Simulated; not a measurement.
**SrSi₂: a line through a two-coordinate scan**

One line of a two-coordinate grid on SrSi₂ (I4_1/amd, No. 141; 6 atoms in the cell): c/a of the conventional cell at fixed volume is varied, at shift of Si3 along [0 0 1] = 0.15 Å.

Method: DFT PBE, scalar-relativistic, plane waves, PAW.

12 further runs of the same task are left out: 12 set aside as unsound or not needed.

### 1 The structure to begin with

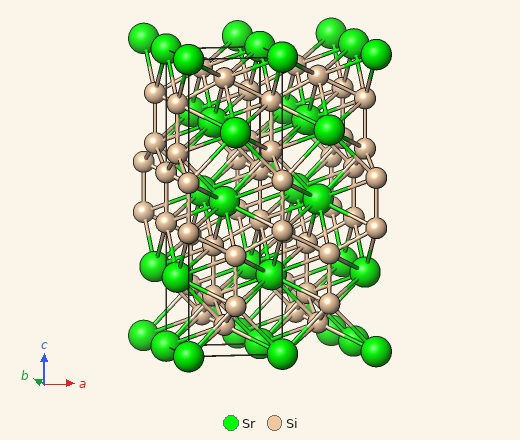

The starting structure, seen slightly off an axis (strontium green, silicon light orange). 2×2×1 cells are drawn. Atoms on the faces are drawn again on the opposite ones. The cell drawn here is the conventional one.

As a file:

```
CELL_PARAMETERS angstrom
-2.23151 2.23151 6.91606
2.23151 -2.23151 6.91606
2.23151 2.23151 -6.91606
ATOMIC_POSITIONS crystal
Sr 0.00000 0.00000 0.00000
Sr 0.75000 0.25000 0.50000
Si 0.41545 0.41545 0.00000
Si 0.16545 0.66545 0.50000
Si 0.33455 0.83455 0.50000
Si 0.58455 0.58455 0.00000
```

It is the result of an earlier relaxation at this level (volume 22.96 Å³/atom; gap on the mesh: none (metal)).

### 2 What is varied

Atoms count from 1 in the order of the input.

The energy is mapped over a free internal coordinate and the cell.

The axes are (1) shift of Si3 along [0 0 1], its symmetry partners moved as symmetry demands (measured in the relaxed cell): 7 values from −0.15 Å; (2) c/a of the conventional cell at fixed volume: 7 values from 2.696 to 3.502.

Nothing else is relaxed (all other coordinates fixed). Energies count from the relaxed crystal. Points are written as (first, second).

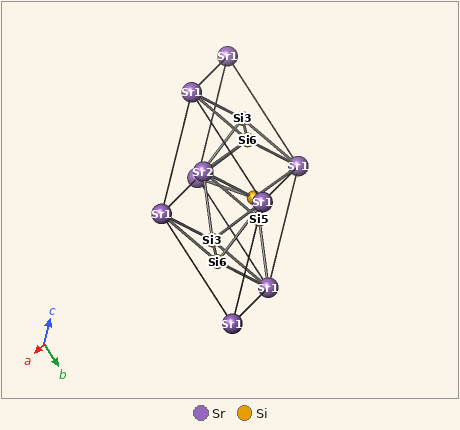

The geometry at (0.15 Å, 2.696).

### 3 Grid point (0.15 Å, 2.696)

input.yaml

```yaml
crystal:
  lattice:
    - [-2.3375302563, 2.3375302563, 6.3029165832]
    - [2.3375302563, -2.3375302563, 6.3029165832]
    - [2.3375302563, 2.3375302563, -6.3029165832]
  atoms:
    - { symbol: Sr, position: [0.0, 0.0, 0.0] }
    - { symbol: Sr, position: [0.75, 0.25, 0.5] }
    - { symbol: Si, position: [0.4262922841, 0.4262922841, 0.0] }
    - { symbol: Si, position: [0.1762922841, 0.6762922841, 0.5] }
    - { symbol: Si, position: [0.3237077159, 0.8237077159, 0.5] }
    - { symbol: Si, position: [0.5737077159, 0.5737077159, 0.0] }
basis:
  ecutwfc: 420
kpoints:
  mp_grid: { grid: [12, 12, 12] }
hamiltonian:
  xc: pbe
scf:
  occupations: { method: gaussian, width: 0.15 }
output:
  forces: true
  stress: true
  eigenvalues: true
  write_density: true
  write_potential: true
  elf: true
  volumetric_format: npy
```

On the command line:

```console
dft run input.yaml --threads 4 --pin off --max-ram 8192MiB --backend cpu --events-out ev --progress --plain --runs-dir out
```

The log of the run (excerpt; [...] marks lines left out):

```text
Warning: RAYON_NUM_THREADS=4 ignored (pool sized by the plan → 4); use --threads N
[...]
Pseudopotentials: kind: paw
Pseudopotential: Sr, paw, valence charge 10, recommended cutoff 420 eV (normal), Sr.paw
Pseudopotential: Si, paw, valence charge 4, recommended cutoff 420 eV (normal), Si.paw
Functional definition: PBE
[...]
Crystal: 6 atoms, lattice volume = 137.758 Å³
Basis set: ecut = 420 eV, 2693 PW (Γ), exchange–correlation on 96×96×96 points (8 copies of the dense FFT grid, shifted against one another)
Bands: 24, of which v1, the nominal top of the filled ones, is band 18 counted from 1 (17 counted from 0)
Symmetry: 16 space group operations
Space group: I41/amd (ITA 141), of the structure as read, at distance tolerance 5.2e-5 Å
k-points: 163 of 1728
[...]
SCF iter   1: F=—  HF=-9630.001653 eV  |F-HF|=—  |Δ(HF+E_count)|=         —  Δρ=1.79e-3  dr2=8.76e-3  ethr=1.77e-3  ⟨swp⟩=8.8  Hψ=25156  notcnv=0
[...]
SCF iter   6: F=-9630.002010 eV  HF=-9630.002010 eV  |F-HF|=3.26e-9  |Δ(HF+E_count)|=   1.52e-7  Δρ=3.27e-6  dr2=1.32e-8  ethr=2.78e-10  ⟨swp⟩=15.5  Hψ=35941  notcnv=0
[...]
SCF converged after 6 iterations
Free energy (F): -9630.002010 eV
[...]
E sigma→0 (E₀):  -9629.991710 eV
Entropy (-TS):   -0.020601 eV (-3.434 meV/atom)
Fermi energy:    7.972746 eV
[...]
--- Forces (eV/Å), atoms counted from 1 ---
  atom   1  Sr    -0.00000000     0.00000000    -0.00000000
  atom   2  Sr     0.00000000     0.00000000     0.00000000
  atom   3  Si    -0.00000000     0.00000000   -10.47434572
  atom   4  Si    -0.00000000     0.00000000   -10.47434572
  atom   5  Si     0.00000000     0.00000000    10.47434572
  atom   6  Si     0.00000000     0.00000000    10.47434572
[...]
--- Stress (GPa, compression-positive) ---
       -4.107611       0.000000      -0.000000
        0.000000      -4.107611       0.000000
       -0.000000       0.000000      49.762224
  P = ⅓ Tr σ = 13.8490 GPa (138.490 kbar)
--- Band table (eV; the first three rows and the last of 163) ---
  k-point 0: bands = ["-27.0767", "-27.0453", "-9.3346", "-9.1385", "-9.1385", "-9.1023", "-9.1023", "-8.9951", "-3.0868", "-0.9138", "0.9668", "5.0006", "5.0006", "5.8445", "5.9839", "5.9839", "5.9984", "7.7228", "8.8607", "10.0831", "10.2848", "10.5537", "10.5537", "10.6775"]
[...]
```

Run time: 22 s. Hardware: 4 threads of Arm Neoverse N1, shared host; peak memory 0.74 GiB.

Axes a, b and c in the maps are those of this run's conventional cell (a, b, c = 4.675, 4.675, 12.606 Å).

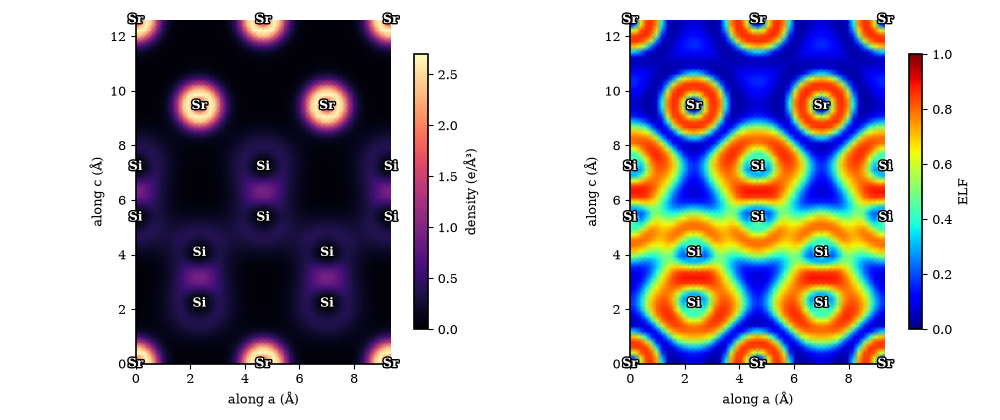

Density (left) and ELF (right) in a lattice plane of the grid's cell (edges 4.68 and 12.61 Å, at 0.000 of the third edge), which holds Sr and Si. Only atoms in the plane are labelled. Both are smooth fields of the valence electrons: close to the nuclei they are not physical.

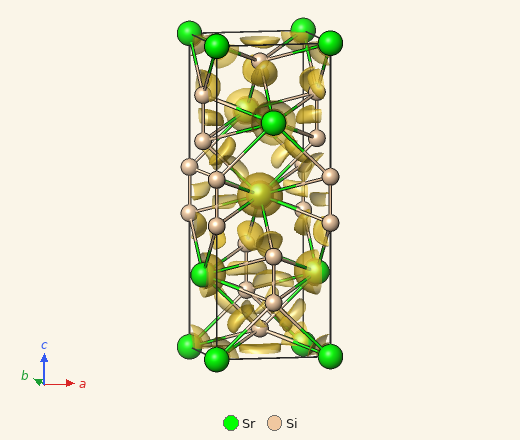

Surface of ELF = 0.81, drawn in one cell.

The highest ELF values outside the cores: 0.89 on the Si–Si line, 0.9 Å from Si; 0.87 on the Si–Sr line, 1.1 Å from Si.

Energy on the map's scale: 650 meV/atom.

### 4 Point (0.15 Å, 2.831)

input.yaml: that of step 3 with these lines changed.

```diff
@@ -2,5 +2,5 @@
   lattice:
-    - [-2.3375302563, 2.3375302563, 6.3029165832]
-    - [2.3375302563, -2.3375302563, 6.3029165832]
-    - [2.3375302563, 2.3375302563, -6.3029165832]
+    - [-2.2999623786, 2.2999623786, 6.5105035052]
+    - [2.2999623786, -2.2999623786, 6.5105035052]
+    - [2.2999623786, 2.2999623786, -6.5105035052]
   atoms:
@@ -24,5 +24 @@
   eigenvalues: true
-  write_density: true
-  write_potential: true
-  elf: true
-  volumetric_format: npy
```

On the command line:

```console
dft run input.yaml --threads 4 --pin off --max-ram 8192MiB --backend cpu --events-out ev --progress --plain --runs-dir out
```

The log of the run (excerpt; [...] marks lines left out):

```text
[...]
SCF converged after 6 iterations
Free energy (F): -9631.309504 eV
[...]
E sigma→0 (E₀):  -9631.300083 eV
Entropy (-TS):   -0.018841 eV (-3.140 meV/atom)
Fermi energy:    8.005993 eV
[...]
--- Forces (eV/Å), atoms counted from 1 ---
  atom   1  Sr     0.00000000    -0.00000000     0.00000000
  atom   2  Sr     0.00000000    -0.00000000     0.00000000
  atom   3  Si     0.00000000    -0.00000000    -7.94621064
  atom   4  Si     0.00000000     0.00000000    -7.94621064
  atom   5  Si     0.00000000    -0.00000000     7.94621064
  atom   6  Si     0.00000000    -0.00000000     7.94621064
[...]
--- Stress (GPa, compression-positive) ---
       -3.219371       0.000000       0.000000
        0.000000      -3.219371      -0.000000
       -0.000000       0.000000      36.930333
  P = ⅓ Tr σ = 10.1639 GPa (101.639 kbar)
--- Band table (eV; the first three rows and the last of 163) ---
  k-point 0: bands = ["-27.0143", "-26.9882", "-9.2632", "-9.0745", "-9.0745", "-9.0476", "-9.0476", "-8.9470", "-3.0132", "-0.8422", "0.7651", "5.1338", "5.1338", "5.7198", "6.0909", "6.1094", "6.1094", "7.8471", "8.8137", "10.0827", "10.4474", "10.4474", "10.4772", "10.7398"]
[...]
```

It took 17 s on 4 threads of Arm Neoverse N1, shared host; peak memory 0.68 GiB.

That is 432 meV/atom from the zero.

### 5 The run at (0.15 Å, 2.965)

input.yaml: that of step 4 with these lines changed.

```diff
@@ -2,5 +2,5 @@
   lattice:
-    - [-2.2999623786, 2.2999623786, 6.5105035052]
-    - [2.2999623786, -2.2999623786, 6.5105035052]
-    - [2.2999623786, 2.2999623786, -6.5105035052]
+    - [-2.2646987891, 2.2646987891, 6.7148319098]
+    - [2.2646987891, -2.2646987891, 6.7148319098]
+    - [2.2646987891, 2.2646987891, -6.7148319098]
   atoms:
```

On the command line:

```console
dft run input.yaml --threads 4 --pin off --max-ram 8192MiB --backend cpu --events-out ev --progress --plain --runs-dir out
```

The log of the run (excerpt; [...] marks lines left out):

```text
[...]
SCF converged after 6 iterations
Free energy (F): -9632.213208 eV
[...]
E sigma→0 (E₀):  -9632.203942 eV
Entropy (-TS):   -0.018531 eV (-3.088 meV/atom)
Fermi energy:    8.061768 eV
[...]
--- Forces (eV/Å), atoms counted from 1 ---
  atom   1  Sr    -0.00000000     0.00000000     0.00000000
  atom   2  Sr     0.00000000     0.00000000     0.00000000
  atom   3  Si     0.00000000    -0.00000000    -5.98453470
  atom   4  Si     0.00000000     0.00000000    -5.98453470
  atom   5  Si     0.00000000    -0.00000000     5.98453470
  atom   6  Si     0.00000000     0.00000000     5.98453470
[...]
--- Stress (GPa, compression-positive) ---
       -2.100622       0.000000       0.000000
        0.000000      -2.100622       0.000000
       -0.000000       0.000000      25.947711
  P = ⅓ Tr σ = 7.2488 GPa (72.488 kbar)
--- Band table (eV; the first three rows and the last of 163) ---
  k-point 0: bands = ["-26.9590", "-26.9374", "-9.2005", "-9.0178", "-9.0178", "-8.9980", "-8.9980", "-8.9077", "-2.9371", "-0.7658", "0.5835", "5.2680", "5.2680", "5.5914", "6.1692", "6.2369", "6.2369", "7.9740", "8.7795", "10.1084", "10.2795", "10.3567", "10.3567", "10.6272"]
[...]
```

Wall time 17 s (4 threads of Arm Neoverse N1, shared host); peak memory 0.69 GiB.

Energy on the map's scale: 282 meV/atom.

### 6 Grid point (0.15 Å, 3.099)

input.yaml: that of step 5 with these lines changed.

```diff
@@ -2,5 +2,5 @@
   lattice:
-    - [-2.2646987891, 2.2646987891, 6.7148319098]
-    - [2.2646987891, -2.2646987891, 6.7148319098]
-    - [2.2646987891, 2.2646987891, -6.7148319098]
+    - [-2.2315083567, 2.2315083567, 6.9160640439]
+    - [2.2315083567, -2.2315083567, 6.9160640439]
+    - [2.2315083567, 2.2315083567, -6.9160640439]
   atoms:
```

On the command line:

```console
dft run input.yaml --threads 4 --pin off --max-ram 8192MiB --backend cpu --events-out ev --progress --plain --runs-dir out
```

The log of the run (excerpt; [...] marks lines left out):

```text
Warning: RAYON_NUM_THREADS=4 ignored (pool sized by the plan → 4); use --threads N
[...]
[... 4 set-up lines as earlier in the session ...]
[...]
Crystal: 6 atoms, lattice volume = 137.758 Å³
Basis set: ecut = 420 eV, 2743 PW (Γ), FFT grids on a1+a3, a2+a3, a3, exchange–correlation on 60×60×108 points (8 copies of the dense FFT grid, shifted against one another)
Bands: 24, of which v1, the nominal top of the filled ones, is band 18 counted from 1 (17 counted from 0)
[... 2 set-up lines as earlier in the session ...]
k-points: 163 of 1728
[...]
SCF iter   1: F=—  HF=-9632.789563 eV  |F-HF|=—  |Δ(HF+E_count)|=         —  Δρ=1.85e-3  dr2=1.06e-2  ethr=1.77e-3  ⟨swp⟩=9.7  Hψ=25924  notcnv=0
[...]
SCF iter   6: F=-9632.789247 eV  HF=-9632.789247 eV  |F-HF|=1.28e-8  |Δ(HF+E_count)|=   3.44e-8  Δρ=5.22e-6  dr2=4.87e-8  ethr=2.78e-10  ⟨swp⟩=10.9  Hψ=23224  notcnv=0
[...]
SCF converged after 6 iterations
Free energy (F): -9632.789247 eV
[...]
E sigma→0 (E₀):  -9632.780081 eV
Entropy (-TS):   -0.018332 eV (-3.055 meV/atom)
Fermi energy:    8.131848 eV
[...]
--- Forces (eV/Å), atoms counted from 1 ---
  atom   1  Sr     0.00000000     0.00000000     0.00000000
  atom   2  Sr     0.00000000     0.00000000     0.00000000
  atom   3  Si     0.00000000    -0.00000000    -4.47159862
  atom   4  Si     0.00000000    -0.00000000    -4.47159862
  atom   5  Si    -0.00000000     0.00000000     4.47159862
  atom   6  Si     0.00000000    -0.00000000     4.47159862
[...]
--- Stress (GPa, compression-positive) ---
       -0.824186       0.000000       0.000000
        0.000000      -0.824186      -0.000000
       -0.000000       0.000000      16.678382
  P = ⅓ Tr σ = 5.0100 GPa (50.100 kbar)
--- Band table (eV; the first three rows and the last of 163) ---
[... band rows left out ...]
[...]
```

It took 17 s on 4 threads of Arm Neoverse N1, shared host; peak memory 0.69 GiB.

Energy on the map's scale: 186 meV/atom.

(Continued in part 2 of 2.)
